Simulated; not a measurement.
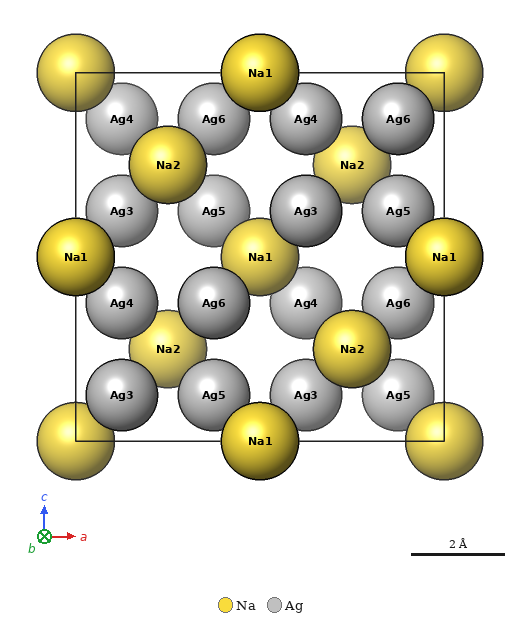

The structure as given in the input (spheres-only view of the cell 4 times as large as that of the calculation, set on its symmetry axes, along the b axis; atoms are numbered from 1 in the order of the input).

# Two runs on NaAg$_{2}$

System: NaAg$_{2}$ (6 atoms in the cell).
Method of the first run: DFT, PBE, PAW with the program's default frozen-core files, scalar-relativistic, no spin polarisation.

The structure derives from an entry of the Crystallography Open Database. Text and figures count atoms from 1; the logs count them from 0 in places.

**Input file, the first run**
```yaml
crystal:
  lattice:
    - [0.0, 3.9615, 3.9615]
    - [3.9615, 0.0, 3.9615]
    - [3.9615, 3.9615, 0.0]
  atoms:
    - { symbol: Na, position: [0.5, 0.5, 0.5] }
    - { symbol: Na, position: [0.75, 0.75, 0.75] }
    - { symbol: Ag, position: [0.125, 0.125, 0.125] }
    - { symbol: Ag, position: [0.625, 0.125, 0.125] }
    - { symbol: Ag, position: [0.125, 0.125, 0.625] }
    - { symbol: Ag, position: [0.125, 0.625, 0.125] }
kpoints:
  mp_grid: { grid: [7, 7, 7] }
  band_path:
    path:
      - [0.0, 0.0, 0.0]
      - [0.5, 0.0, 0.5]
      - [0.625, 0.25, 0.625]
      - [0.375, 0.375, 0.75]
      - [0.0, 0.0, 0.0]
      - [0.5, 0.5, 0.5]
      - [0.5, 0.25, 0.75]
      - [0.5, 0.0, 0.5]
    npoints: 14
scf:
  occupations: { method: fermi_dirac, width: 0.03 }
hamiltonian:
  xc: pbe
  pseudopotentials: { kind: paw }
output:
  forces: true
  stress: true
  eigenvalues: true
  efg: { contact_densities: true }
  populations: true
  bader: true
  dos: { projected: true, de: 0.2, e_range: [-14, 8] }
  write_density: true
  write_potential: true
  elf: true
  volumetric_format: npy
```

Launched with:
```bash
dft run input.yaml --threads 2 --pin off --max-ram 6144MiB --backend cpu --events-out ev --progress --plain --runs-dir out
```

Hardware: 2 threads of Intel Xeon (Sapphire Rapids), 16 GiB of memory available, shared host.

**Output, shortened to warnings, some set-up lines, iterations and results (the first run)**
```
Basis set: ecut = 420 eV, 2421 PW (Γ), exchange–correlation on 80×80×80 points (8 copies of the dense FFT grid, shifted against one another)
Symmetry: 48 space group operations
k-points: 20 of 343
Initial density: superposition of atomic densities (neutral atoms: chi_scale 0, normalization atom), corrected by the library's trained network
[...]
SCF iter   1: F=—  HF=-33335.631336 eV  |F-HF|=—  |Δ(HF+E_count)|=         —  Δρ=1.07e-3  dr2=1.24e-3  ethr=1.77e-3  ⟨swp⟩=5.9  Hψ=3712  notcnv=0  defer=13
SCF iter   2: F=—  HF=-33335.634022 eV  |F-HF|=—  |Δ(HF+E_count)|=   2.69e-3  Δρ=1.15e-3  dr2=1.26e-3  ethr=1.32e-6  ⟨swp⟩=2.1  Hψ=2344  notcnv=0  defer=61
SCF iter   3: F=—  HF=-33335.633750 eV  |F-HF|=—  |Δ(HF+E_count)|=   2.72e-4  Δρ=4.15e-4  dr2=1.72e-4  ethr=1.32e-6  ⟨swp⟩=2.0  Hψ=1969  notcnv=0  defer=61
SCF iter   4: F=—  HF=-33335.633717 eV  |F-HF|=—  |Δ(HF+E_count)|=   3.24e-5  Δρ=8.46e-5  dr2=7.17e-6  ethr=1.83e-7  ⟨swp⟩=2.0  Hψ=1485  notcnv=0  defer=61
SCF iter   5: F=—  HF=-33335.633703 eV  |F-HF|=—  |Δ(HF+E_count)|=   1.48e-5  Δρ=2.09e-5  dr2=4.73e-7  ethr=7.63e-9  ⟨swp⟩=2.0  Hψ=1658  notcnv=0  defer=61
SCF iter   6: F=-33335.633703 eV  HF=-33335.633703 eV  |F-HF|=7.36e-9  |Δ(HF+E_count)|=   2.48e-8  Δρ=3.49e-6  dr2=1.83e-8  ethr=1.06e-10  ⟨swp⟩=12.2  Hψ=7411  notcnv=0
SCF 1 converged in 6 iterations: F = -33335.633703 eV  dr2 = 1.83e-8
NSCF: frozen V_eff on 99 k-points
SCF converged after 6 iterations
Free energy (F): -33335.633703 eV
Harris-Foulkes:  -33335.633703 eV  (|F-HF|=7.36e-9)
Internal energy: -33335.626327 eV  (E = F + TS)
E sigma→0 (E₀):  -33335.630015 eV
Entropy (-TS):   -0.007375 eV (-1.229 meV/atom)
Fermi energy:    10.690619 eV
--- Per-component energies (eV) ---
  E_band       = -1757.829486
  E_kinetic    = 2352.647064
  E_local      = -14325.207782  (includes V_loc(G=0)·N_el)
  E_nonlocal   = 547.829811
  E_hartree    = 6216.177655
  E_xc         = -818.202603
  E_vxc        = -1040.645628  (∫ρ·V_xc dr)
  E_paw        = -16133.232029  (= ΣΔE_a)
  E_vpaw       = -1724.792555  (= ΣTr[D̂ρ^β])
  E_aug_tail   = 0.001165  (compensation charges beyond the density's cutoff)
  E_ewald      = -11175.639608
  E_smearing   = -0.007375  (= −TS)
  E_closure    = 0.000000  (closes the sum)
  Σ components = -33335.633703   (vs F -33335.633703, Δ=0.00e0)
--- Forces (eV/Å), atoms counted from 1 ---
  atom   1  Na     0.00000000     0.00000000    -0.00000000
  atom   2  Na     0.00000000     0.00000000     0.00000000
  atom   3  Ag     0.00000000    -0.00000000    -0.00000000
  atom   4  Ag     0.00000000    -0.00000000    -0.00000000
  atom   5  Ag     0.00000000    -0.00000000     0.00000000
  atom   6  Ag     0.00000000    -0.00000000     0.00000000
  max |Σ_I F_I| component: 3.47e-17 eV/Å
--- Stress (GPa, compression-positive) ---
        1.869830      -0.000000       0.000000
       -0.000000       1.869830      -0.000000
        0.000000       0.000000       1.869830
  P = ⅓ Tr σ = 1.8698 GPa (18.698 kbar)
--- PAW observables at the nuclei: V_zz in 10²¹ V/m², potentials from the cell's mean, atoms counted from 1 ---
  atom   1  Na V_zz =    -0.000000   η = 0.0000   by run symmetry: forbidden
            electrostatic potential = -982.071130 V   contact ρ = 5906.047963 e/Å³
  atom   2  Na V_zz =    -0.000000   η = 0.0000   by run symmetry: forbidden
            electrostatic potential = -982.071130 V   contact ρ = 5906.047963 e/Å³
  atom   3  Ag V_zz =   -11.392205   η = 0.0000   by run symmetry: allowed
            electrostatic potential = -7475.617094 V   contact ρ = 948434.602209 e/Å³
  atom   4  Ag V_zz =   -11.392205   η = 0.0000   by run symmetry: allowed
            electrostatic potential = -7475.617094 V   contact ρ = 948434.602209 e/Å³
  atom   5  Ag V_zz =   -11.392205   η = 0.0000   by run symmetry: allowed
            electrostatic potential = -7475.617094 V   contact ρ = 948434.602209 e/Å³
  atom   6  Ag V_zz =   -11.392205   η = 0.0000   by run symmetry: allowed
            electrostatic potential = -7475.617094 V   contact ρ = 948434.602209 e/Å³
--- Löwdin populations: 6 sites ---
  site symbol       q [e]
[...]
```

For the second run the input was changed thus:
```diff
+  convergence: { dr2_threshold: 1.0e-11 }
+  hubbard: { sites: [{ species: Ag, l: d, u_eff: 8.0 }], double_counting: fll }
-  bader: true
-  dos: { projected: true, de: 0.2, e_range: [-14, 8] }
```

What does this change do to the results?

The total energies belong to different models, so their difference says nothing on which is more stable or more accurate. The pressure goes from 1.87 to 3.65 GPa. The SCF takes 11 iterations against 6. On the same kind of shared host the second run took about 0.63 times as long. The two runs start from different initial densities, which also moves the count.

**Output, shortened to warnings, some set-up lines, iterations and results (the second run)**
```
Basis set: ecut = 420 eV, 2421 PW (Γ), exchange–correlation on 80×80×80 points (8 copies of the dense FFT grid, shifted against one another)
Symmetry: 48 space group operations
k-points: 20 of 343
Initial density: superposition of atomic densities (chi_scale 0.1, normalization cell, long waves kept (reshape's long-wave potential 0.00 eV rms))
[...]
SCF iter   1: F=—  HF=-33336.707024 eV  |F-HF|=—  |Δ(HF+E_count)|=         —  Δρ=6.50e-2  dr2=6.87e0  ethr=3.10e-3  ⟨swp⟩=4.9  Hψ=3566  notcnv=0  defer=1
SCF iter   2: F=—  HF=-33334.698820 eV  |F-HF|=—  |Δ(HF+E_count)|=    2.01e0  Δρ=2.12e-2  dr2=8.33e-1  ethr=3.10e-3  ⟨swp⟩=2.5  Hψ=2054  notcnv=0  defer=73
SCF iter   3: F=—  HF=-33334.404604 eV  |F-HF|=—  |Δ(HF+E_count)|=   2.94e-1  Δρ=8.85e-3  dr2=1.63e-1  ethr=8.86e-4  ⟨swp⟩=2.2  Hψ=1452  notcnv=0  defer=78
SCF iter   4: F=—  HF=-33334.333632 eV  |F-HF|=—  |Δ(HF+E_count)|=   7.10e-2  Δρ=2.04e-3  dr2=6.73e-3  ethr=1.74e-4  ⟨swp⟩=3.0  Hψ=1662  notcnv=0  defer=78
SCF iter   5: F=—  HF=-33334.331622 eV  |F-HF|=—  |Δ(HF+E_count)|=   2.01e-3  Δρ=8.28e-4  dr2=6.41e-4  ethr=7.16e-6  ⟨swp⟩=2.1  Hψ=1984  notcnv=0  defer=78
SCF iter   6: F=—  HF=-33334.331550 eV  |F-HF|=—  |Δ(HF+E_count)|=   7.19e-5  Δρ=2.06e-4  dr2=3.59e-5  ethr=6.82e-7  ⟨swp⟩=2.0  Hψ=1671  notcnv=0  defer=78
SCF iter   7: F=—  HF=-33334.331550 eV  |F-HF|=—  |Δ(HF+E_count)|=   1.49e-8  Δρ=3.22e-5  dr2=1.31e-6  ethr=3.82e-8  ⟨swp⟩=2.0  Hψ=1672  notcnv=0  defer=78
SCF iter   8: F=—  HF=-33334.331550 eV  |F-HF|=—  |Δ(HF+E_count)|=   7.46e-7  Δρ=4.77e-6  dr2=4.57e-8  ethr=1.40e-9  ⟨swp⟩=2.0  Hψ=1495  notcnv=0  defer=78
SCF iter   9: F=—  HF=-33334.331550 eV  |F-HF|=—  |Δ(HF+E_count)|=   2.12e-9  Δρ=1.38e-6  dr2=2.22e-9  ethr=4.86e-11  ⟨swp⟩=2.0  Hψ=1633  notcnv=0  defer=78
SCF iter  10: F=—  HF=-33334.331550 eV  |F-HF|=—  |Δ(HF+E_count)|=   1.40e-9  Δρ=3.12e-7  dr2=1.05e-10  ethr=2.36e-12  ⟨swp⟩=2.2  Hψ=1636  notcnv=0  defer=78
SCF iter  11: F=-33334.331550 eV  HF=-33334.331550 eV  |F-HF|=0.00e0  |Δ(HF+E_count)|=  7.28e-11  Δρ=5.63e-8  dr2=2.96e-12  ethr=1.00e-12  ⟨swp⟩=12.3  Hψ=5965  notcnv=0
SCF 1 converged in 11 iterations: F = -33334.331550 eV  dr2 = 2.96e-12
NSCF: frozen V_eff on 99 k-points
SCF converged after 11 iterations
Free energy (F): -33334.331550 eV
Harris-Foulkes:  -33334.331550 eV  (|F-HF|=0.00e0)
Internal energy: -33334.322752 eV  (E = F + TS)
E sigma→0 (E₀):  -33334.327151 eV
Entropy (-TS):   -0.008799 eV (-1.466 meV/atom)
Fermi energy:    10.570785 eV
--- Per-component energies (eV) ---
  E_band       = -1884.161320
  E_kinetic    = 2360.922761
  E_local      = -14365.666942  (includes V_loc(G=0)·N_el)
  E_nonlocal   = 552.702310
  E_hartree    = 6250.030695
  E_xc         = -818.523474
  E_vxc        = -1041.015507  (∫ρ·V_xc dr)
  E_hubbard    = 0.931112  (on-site DFT+U / exact-exchange correction)
  E_vhub       = -157.200093  (the Hubbard potential's part of the band-sum identity)
  E_paw        = -16139.080775  (= ΣΔE_a)
  E_vpaw       = -1733.966606  (= ΣTr[D̂ρ^β])
  E_aug_tail   = 0.001169  (compensation charges beyond the density's cutoff)
  E_ewald      = -11175.639608
  E_smearing   = -0.008799  (= −TS)
  E_closure    = 0.000000  (closes the sum)
  Σ components = -33334.331550   (vs F -33334.331550, Δ=0.00e0)
--- Forces (eV/Å), atoms counted from 1 ---
  atom   1  Na     0.00000000     0.00000000    -0.00000000
  atom   2  Na     0.00000000     0.00000000    -0.00000000
  atom   3  Ag     0.00000000    -0.00000000     0.00000000
  atom   4  Ag     0.00000000    -0.00000000     0.00000000
  atom   5  Ag     0.00000000    -0.00000000    -0.00000000
  atom   6  Ag     0.00000000    -0.00000000    -0.00000000
  max |Σ_I F_I| component: 1.85e-17 eV/Å
--- Stress (GPa, compression-positive) ---
        3.647430       0.000000      -0.000000
       -0.000000       3.647430       0.000000
       -0.000000      -0.000000       3.647430
  P = ⅓ Tr σ = 3.6474 GPa (36.474 kbar)
--- PAW observables at the nuclei: V_zz in 10²¹ V/m², potentials from the cell's mean, atoms counted from 1 ---
  atom   1  Na V_zz =    +0.000000   η = 0.0000   by run symmetry: forbidden
            electrostatic potential = -981.935237 V   contact ρ = 5906.060026 e/Å³
  atom   2  Na V_zz =    -0.000000   η = 0.0000   by run symmetry: forbidden
            electrostatic potential = -981.935237 V   contact ρ = 5906.060026 e/Å³
  atom   3  Ag V_zz =   -11.735858   η = 0.0000   by run symmetry: allowed
            electrostatic potential = -7476.257724 V   contact ρ = 948423.714485 e/Å³
  atom   4  Ag V_zz =   -11.735858   η = 0.0000   by run symmetry: allowed
            electrostatic potential = -7476.257724 V   contact ρ = 948423.714485 e/Å³
  atom   5  Ag V_zz =   -11.735858   η = 0.0000   by run symmetry: allowed
            electrostatic potential = -7476.257724 V   contact ρ = 948423.714485 e/Å³
[...]
```

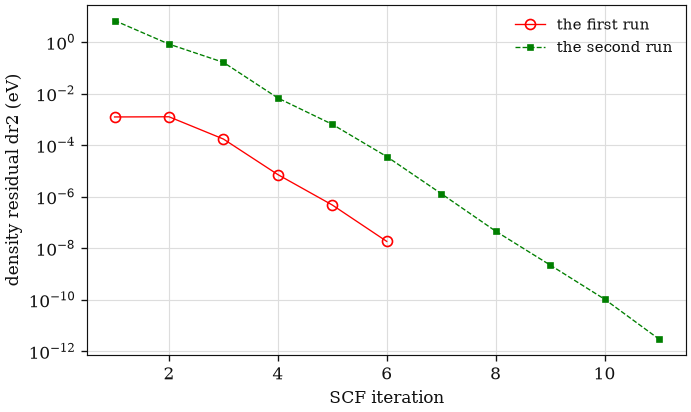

Convergence of the two runs: density residual dr2 against the SCF iteration. The first run takes 6 iterations in all, and the second run takes 11.

**The two runs side by side**

```tsv
quantity	the first run	the second run
outcome	converged	converged
free energy per atom (eV)	−5555.9390	−5555.7219
energy per atom, smearing taken to zero (eV)	−5555.9383	−5555.7212
pressure (GPa)	1.87	3.65
largest force (eV/Å)	0.000	0.000
SCF iterations	6	11
irreducible k-points	20	20
plane waves at Γ	2421	2421
wall time (shared host)	16 s	10 s
```

For both runs: Warnings: the field gradients leave out spin–orbit coupling.
